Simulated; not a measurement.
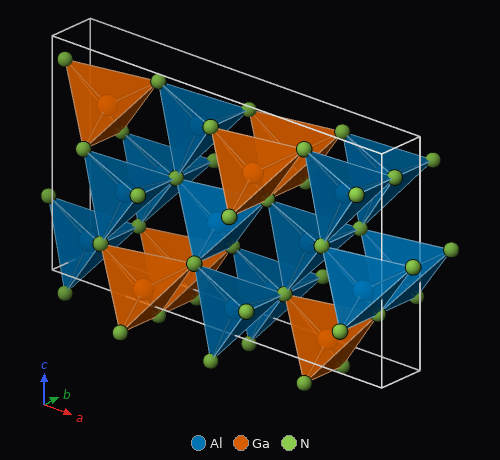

Polyhedra are drawn about Al and Ga (bonds: Al–N below 2.2 Å and Ga–N below 2.2 Å); other atoms are plain spheres.

System Al2GaN3 (space group Cm, No. 8); source of the atomic positions: coordinates from a relaxation with DFT PBE, scalar-relativistic, plane waves, PAW.

Sharing among the drawn polyhedra:

| site | polyhedron | corner-sharing neighbours | edge-sharing | face-sharing | bond (Å) |
| --- | --- | --- | --- | --- | --- |
| Al | AlN4 tetrahedron | 12 | 0 | 0 | 1.89–1.92 |
| Ga | GaN4 tetrahedron | 12 | 0 | 0 | 1.95–1.98 |

They form a three-dimensional framework of corner-sharing tetrahedra.

The PBE cell relaxation behind this (12 atoms in its input) took 15 s of wall time on 4 threads of AMD EPYC 9R45 (Zen 5). The host was shared, so the time is rough. The program was a development build.
